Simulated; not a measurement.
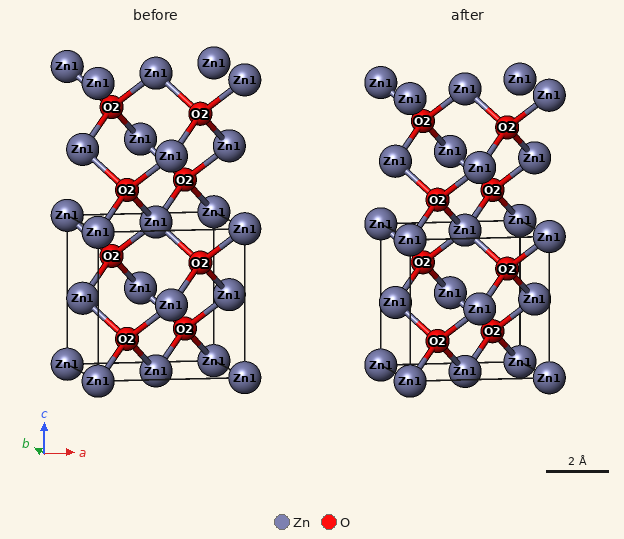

The structure of a crystal of ZnO (a generated structure, set up in F-43m) (coarse preliminary run) before (left) and after (right) a relaxation, at one scale.

The picture is a ball-and-stick view of the conventional cell (4 times the calculation's cell), repeated 1 × 1 × 2 with one cell outlined, seen slightly off an axis. Lengths and directions refer to the drawn axes.

Case: Se → O on all its sites, cell and atoms relaxed.

Method: DFT PBE, scalar-relativistic, plane waves, PAW.

Input file:
```yaml
crystal:
  lattice:
    - [0.0, 2.4333992337, 2.4333992337]
    - [2.4333992337, 0.0, 2.4333992337]
    - [2.4333992337, 2.4333992337, 0.0]
  atoms:
    - { symbol: Zn, position: [0.0, 0.0, 0.0] }
    - { symbol: O, position: [0.75, 0.75, 0.75] }
basis:
  ecutwfc: 420
kpoints:
  mp_grid: { grid: [8, 8, 8] }
hamiltonian:
  xc: pbe
scf:
  occupations: { method: gaussian, width: 0.1 }
output:
  forces: true
  stress: true
  eigenvalues: true
relax:
  adjacent_minimum: "off"
  f_tol: 0.05
  max_steps: 60
  cell: { stress_tol: 0.5 }
```

Describe what moved and what it gained.

The atoms keep their places relative to the cell (all moves are under 0.005 Å). Cell: a = b = c 4.867 → 4.619 Å (−5.1 %). Volume −14.5 %. Some distances before and after: Zn1–O2 2.107 → 2.000 Å. The space group stays F-43m (No. 216). After 4 accepted moves (6 points after the start) the energy has fallen by 0.216 eV per cell of the calculation. All forces vanish by symmetry, so only the cell relaxes. The pressure goes from −14.32 to −0.03 GPa. At 2 points the geometry stayed and the basis and grid were re-selected for the new cell (energy shift of 8.4 meV per cell of the calculation at most each time).

Cost: the PBE cell relaxation behind this (2 atoms in its input) took 8.1 s of wall time on one thread (processor not recorded). The program was a development build.
